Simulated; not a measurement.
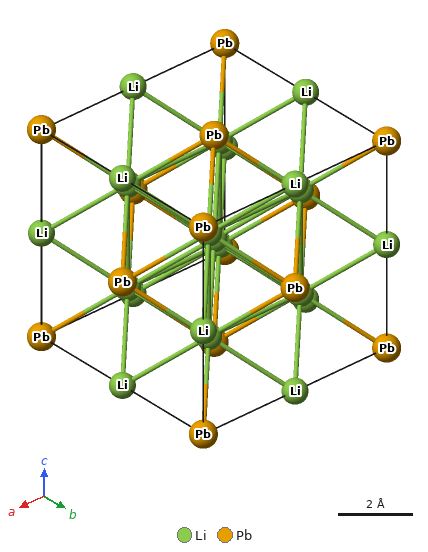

The starting point is crystalline Li$_{3}$Pb (set up in Fm-3m). The picture is a ball-and-stick view of the conventional cell (4 times the calculation's cell), seen from a free direction. Lengths and directions refer to the drawn axes.

All numbers below come from an electronic-structure code, DFT PBEsol, scalar-relativistic, plane waves, PAW. (plane-wave cutoff 420 eV; occupations gaussian; no spin polarisation) The k-mesh is chosen for each cell (12×12×12, 10×10×10). Smearing widths differ between the runs.

The variant: Every lead atom is replaced by bismuth, which gives Li$_{3}$Bi. Cell and atoms are relaxed again (to zero pressure within 0.1 GPa, forces under 0.01 eV/Å).

Question: Predict the response.

Answer: The volume per atom goes from 18.10 to 18.44 Å³. The drawn cell changes as follows: a = b = c 6.616 → 6.657 Å (+0.6 %); the volume changes by +1.9 %. The space group stays Fm-3m (No. 225).

Drawn alike, the variant:

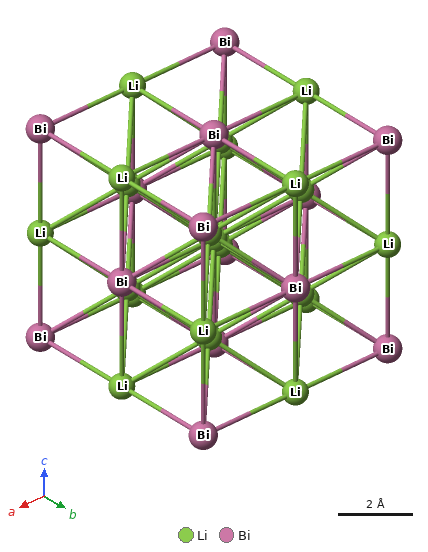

Run times: of two of the runs behind this (PBEsol cell relaxation; inputs of 4 atoms), the shorter needed 11 s of wall time and the longer 16 s, on one thread of Arm Neoverse V1 or Arm Neoverse V2. The hosts were shared with other jobs. The program was a development build.
